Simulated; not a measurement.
## BN: geometry relaxation (part 2 of 2)

Continued. System: BN (F-43m, 2 atoms in the cell). Method: DFT, PBE, plane waves, PAW, no spin polarisation; cutoff 420 eV, 10×10×10 k-mesh, Fermi–Dirac smearing of 0.02 eV. The structure derives from an entry of the Crystallography Open Database.

Geometry of the input (Å; fractional positions):
```
0.0000  1.8075  1.8075
1.8075  0.0000  1.8075
1.8075  1.8075  0.0000
B  0.0000  0.0000  0.0000
N  0.2500  0.2500  0.2500
```

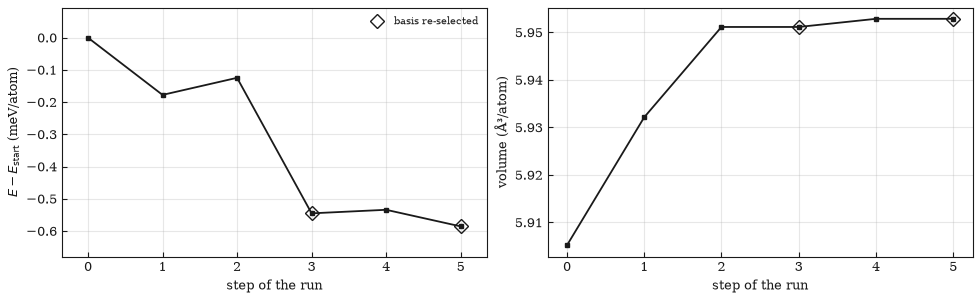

*Progress of the relaxation, step by step (the first geometry is step 0 here and step 1 in the log).*

The atoms keep their places relative to the cell (all moves are under 0.005 Å). After 3 geometry steps the energy has fallen by 0.5 meV per atom. All forces vanish by symmetry, so only the cell relaxes. Pressure: 3.03 GPa at the start and 0.01 GPa at the end. 1 further SCF at an unchanged geometry re-selected the plane-wave basis for the new cell. The energy change given includes the shifts at the re-selections in mid-walk, which come without any move. A last SCF at the same geometry on a re-selected plane-wave basis shifts the energy by −0.1 meV per atom.

```
basis re-selected at this cell: Δ(F+E_penalty+E_count) = -1.031e-4 eV, ΔP = +0.005 GPa vs the last step (what re-selecting the basis moved, of the pressure what is left beyond the Pulay correction that the steps carried, after the strain that the cell walked since its last selection, with what the two solves' SCF thresholds leave and, on support functions, any second-order correction that the steps lacked; it is no measure of the basis error at this ecutwfc). This SCF's stress stands 8.32e-3 GPa from its target on what of the cell is left free (relax.cell.stress_tol is 5.00e-2 GPa) and its largest allowed force component is 1.48e-16 eV/Å (relax.f_tol is 5.00e-3 eV/Å): within both
SCF converged after 4 iterations
Free energy (F): -542.275972 eV
Harris-Foulkes:  -542.275972 eV  (|F-HF|=1.02e-12)
Internal energy: -542.275972 eV  (E = F + TS)
E sigma→0 (E₀):  -542.275972 eV
Fermi energy:    13.282158 eV
--- Per-component energies (eV) ---
  E_band       = 25.733877
  E_kinetic    = 185.140197
  E_local      = -176.091656  (includes V_loc(G=0)·N_el)
  E_nonlocal   = 56.518452
  E_hartree    = 49.317269
  E_xc         = -93.329281
  E_vxc        = -116.076300  (∫ρ·V_xc dr)
  E_paw        = -206.405435  (= ΣΔE_a)
  E_vpaw       = -22.391465  (= ΣTr[D̂ρ^β])
  E_aug_tail   = 0.000103  (compensation charges beyond the density's cutoff)
  E_ewald      = -357.425622
  E_smearing   = -0.000000  (= −TS)
  E_closure    = 0.000000  (closes the sum)
  Σ components = -542.275972   (vs F -542.275972, Δ=0.00e0)
--- Forces (eV/Å), atoms counted from 1 ---
  atom   1  B     -0.00000000    -0.00000000    -0.00000000
  atom   2  N     -0.00000000    -0.00000000     0.00000000
  max |Σ_I F_I| component: 2.96e-16 eV/Å
--- Stress (GPa, compression-positive) ---
        0.008322      -0.000000       0.000000
        0.000000       0.008322       0.000000
        0.000000       0.000000       0.008322
  P = ⅓ Tr σ = 0.0083 GPa (0.083 kbar)
--- Band table (eV; the first three rows and the last of 47) ---
  k-point 0: bands = ["-9.0900", "11.0507", "11.0507", "11.0507", "19.8430", "19.8430", "19.8430", "21.2425"]
  k-point 1: bands = ["-8.8483", "9.7896", "10.7997", "10.7997", "20.0934", "20.2231", "20.2231", "22.0521"]
  k-point 2: bands = ["-8.1373", "7.0899", "10.2339", "10.2339", "20.4391", "21.0112", "21.0112", "23.7306"]
  k-point 46: bands = ["-3.2812", "3.1903", "4.5184", "4.7361", "19.7867", "24.0035", "25.0693", "26.9702"]
--- Relaxed structure (4 steps of the walk, 4 accepted, 2 SCFs on fresh bases) ---
  F+E_penalty+E_count = -542.27597245 eV   max|allowed force component| = 1.480e-16 eV/Å   (the final SCF, on the basis selected at the relaxed cell)
  cell:  # Å, volume = 11.9057 Å³
    - [2.86614676850377e-34, 1.8123497994663058, 1.8123497994663058]
    - [1.8123497994663058, 2.681439532311304e-33, 1.8123497994663058]
    - [1.8123497994663058, 1.8123497994663058, 1.9808258777881604e-33]
  atoms:
    - { symbol: B, position: [-3.8181183775311722e-34, 2.708200244527924e-34, 4.217688905412342e-34] }
    - { symbol: N, position: [0.25, 0.25, 0.25] }
```

**File rho_z.tsv**
```
# z_ang	rho[e/angstrom^3]
# format = dft-planar-average/11
# lattice	0.000000000	1.812349799	1.812349799
# lattice	1.812349799	0.000000000	1.812349799
# lattice	1.812349799	1.812349799	0.000000000
# sites	2
# site	5	0.000000000	0.000000000	-0.000000000
# site	7	0.906174900	0.906174900	0.906174900
0.000000	7.204316e-1
0.142392	8.901620e-1
0.284783	1.040339e0
0.427175	1.126185e0
0.569567	1.128106e0
0.711958	1.060859e0
0.854350	9.506286e-1
0.996742	8.128732e-1
1.139133	6.623766e-1
1.281525	5.249768e-1
1.423916	4.215204e-1
1.566308	3.555230e-1
1.708700	3.228419e-1
1.851091	3.191238e-1
1.993483	3.403353e-1
2.135875	3.861004e-1
2.278266	4.609289e-1
2.420658	5.717044e-1
```

**File v_z.tsv**
```
# z_ang	v_es[eV]	v_tot[eV]
# format = dft-planar-average/11
# xc	pbe
# density_cutoff_ev	1680
# datasets	B=:simpson_from_first_knot:soft	N=:simpson_from_first_knot:soft
# lattice	0.000000000	1.812349799	1.812349799
# lattice	1.812349799	0.000000000	1.812349799
# lattice	1.812349799	1.812349799	0.000000000
# sites	2
# site	5	0.000000000	0.000000000	-0.000000000
# site	7	0.906174900	0.906174900	0.906174900
0.000000	-3.853554e0	-1.799465e1
0.142392	-5.711970e0	-2.050328e1
0.284783	-6.662106e0	-2.178723e1
0.427175	-6.456138e0	-2.162959e1
0.569567	-5.099072e0	-2.007991e1
0.711958	-2.878825e0	-1.745989e1
0.854350	-1.595124e-1	-1.414090e1
0.996742	2.827099e0	-1.038967e1
1.139133	5.903725e0	-6.458170e0
1.281525	8.668096e0	-2.827843e0
1.423916	1.056033e1	-1.773680e-1
1.566308	1.122053e1	9.815505e-1
1.708700	1.062401e1	5.451838e-1
1.851091	9.004756e0	-1.224603e0
1.993483	6.565158e0	-4.066777e0
2.135875	3.776394e0	-7.499792e0
2.278266	1.111470e0	-1.106010e1
2.420658	-1.456739e0	-1.466407e1
```

**Trajectory as extended XYZ (Å, eV, eV/Å), 6 frames, from step=1 to step=6**
```
2
Lattice="0.0000 1.8075 1.8075 1.8075 0.0000 1.8075 1.8075 1.8075 0.0000" Properties=species:S:1:pos:R:3:forces:R:3 step=1 energy=-542.27480 pressure_GPa=3.03
B     0.0000    0.0000    0.0000    0.0000   0.0000   0.0000
N     0.9038    0.9038    0.9038    0.0000   0.0000   0.0000
2
Lattice="0.0000 1.8102 1.8102 1.8102 0.0000 1.8102 1.8102 1.8102 0.0000" Properties=species:S:1:pos:R:3:forces:R:3 step=2 energy=-542.27516 pressure_GPa=1.25
B     0.0000    0.0000    0.0000    0.0000   0.0000   0.0000
N     0.9051    0.9051    0.9051    0.0000   0.0000   0.0000
2
Lattice="0.0000 1.8122 1.8122 1.8122 0.0000 1.8122 1.8122 1.8122 0.0000" Properties=species:S:1:pos:R:3:forces:R:3 step=3 energy=-542.27505 pressure_GPa=0.01
B     0.0000    0.0000    0.0000    0.0000   0.0000   0.0000
N     0.9061    0.9061    0.9061    0.0000   0.0000   0.0000
2
Lattice="0.0000 1.8122 1.8122 1.8122 0.0000 1.8122 1.8122 1.8122 0.0000" Properties=species:S:1:pos:R:3:forces:R:3 step=4 energy=-542.27589 pressure_GPa=0.11
B     0.0000    0.0000    0.0000    0.0000   0.0000   0.0000
N     0.9061    0.9061    0.9061    0.0000   0.0000   0.0000
2
Lattice="0.0000 1.8123 1.8123 1.8123 0.0000 1.8123 1.8123 1.8123 0.0000" Properties=species:S:1:pos:R:3:forces:R:3 step=5 energy=-542.27587 pressure_GPa=0.00
B     0.0000    0.0000    0.0000    0.0000   0.0000   0.0000
N     0.9062    0.9062    0.9062    0.0000   0.0000   0.0000
2
Lattice="0.0000 1.8123 1.8123 1.8123 0.0000 1.8123 1.8123 1.8123 0.0000" Properties=species:S:1:pos:R:3:forces:R:3 step=6 energy=-542.27597 pressure_GPa=0.01
B     0.0000    0.0000    0.0000    0.0000   0.0000   0.0000
N     0.9062    0.9062    0.9062    0.0000   0.0000   0.0000
```

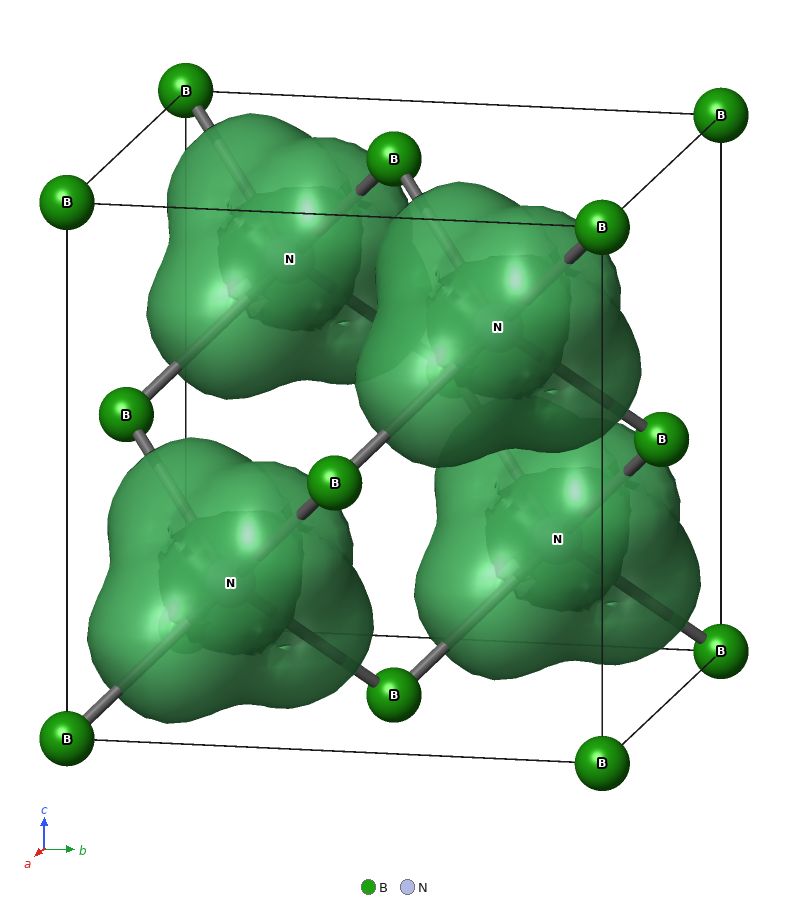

*Isosurface of the electron localisation function at 0.7 (green), seen slightly off an axis. Only the valence region is drawn (cores and ρ < 0.01 e/Å³ removed). Sticks mark near contacts. The outline is the cell set on symmetry axes.*

Values along some short contacts: B–N (1.57 Å): the ELF peaks at about 0.95 between the atoms (a shared but strongly polarised pair). The fields are those of the smooth PAW valence density.

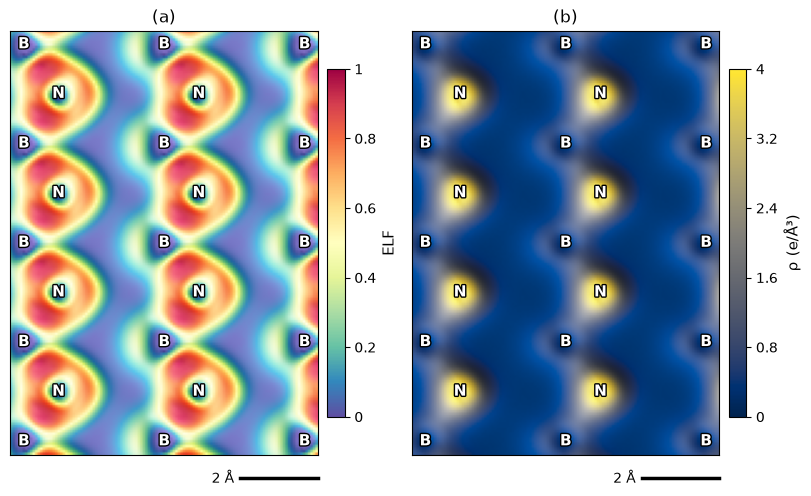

*(a) ELF; (b) valence electron density on the (011) plane of the conventional cell.*

The plane passes through B and N nuclei. B–N (1.57 Å): the density is about 1.4 e/Å³ at the midpoint; the ELF peaks at about 0.95 between the atoms, which marks a shared but strongly polarised pair. Away from the nuclei the density in this plane falls to 0.08 e/Å³ at its lowest.

The PBE relaxation behind this (2 atoms in its input) took 4 s of wall time on one thread of Arm Neoverse V1, with a peak memory of 0.26 GiB. Launch command: `dft run input.yaml --threads 1 --pin off --max-ram 2304MiB --backend cpu --events-out ev --progress --plain --runs-dir out`. The host was shared, so the time is rough. The program was a development build.
